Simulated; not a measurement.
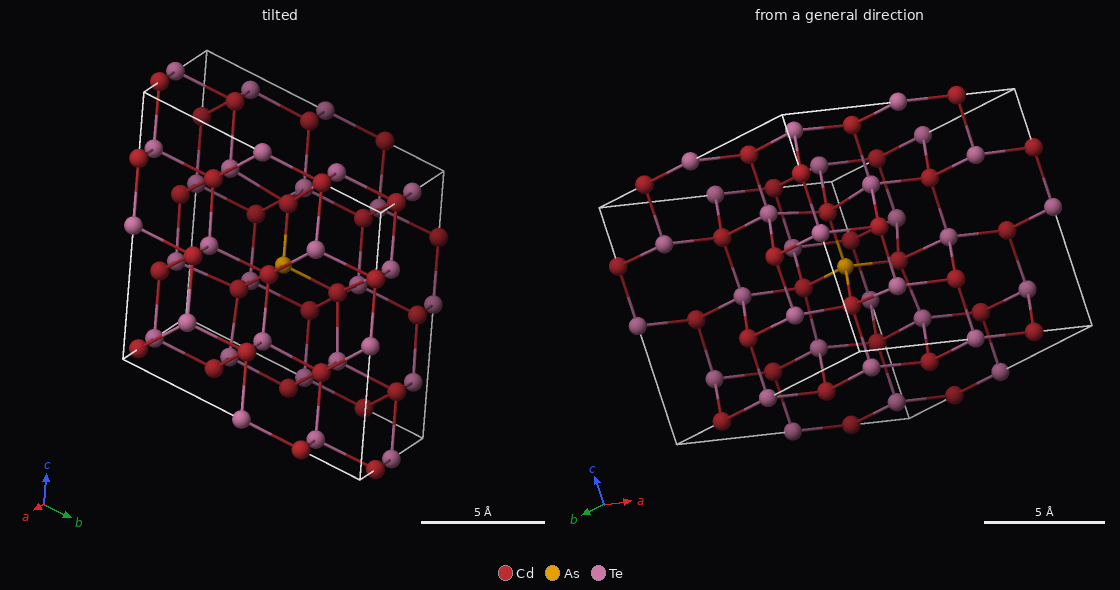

Shown here is a ball-and-stick view of the crystal, taken slightly off an axis and from a general direction. The edges of the supercell are marked. The host is CdTe, in a cell of 32 sites, and the cell carries a charge of -1.

Q: How does this supercell depart from the perfect host?

A: Arsenic on a tellurium site (a substitutional impurity). It is bonded to four Cd in a tetrahedral arrangement at about 2.5 Å.

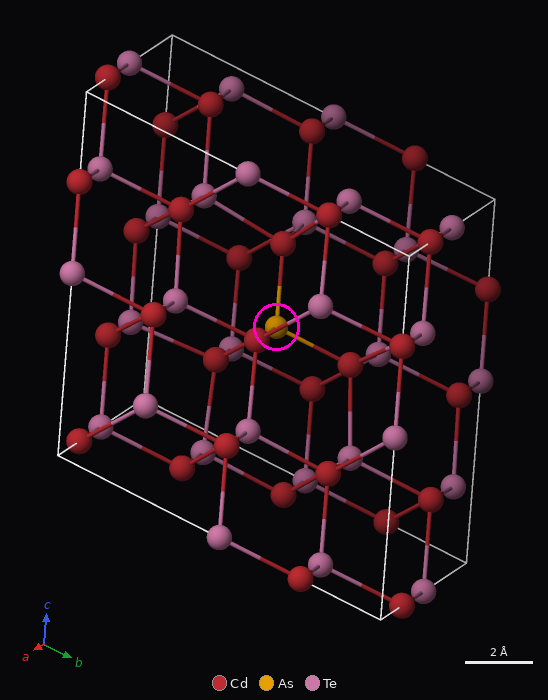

The same cell with a ring at the defect's site.

The atoms were relaxed in the host's cell with DFT LDA, scalar-relativistic, plane waves, PAW.

The LDA relaxation behind this (32 atoms in its input) took 3.4 min of wall time on 4 threads of Intel Xeon at 2.7 GHz, with a peak memory of 5.8 GiB. The machine was shared, and the program was a development build.
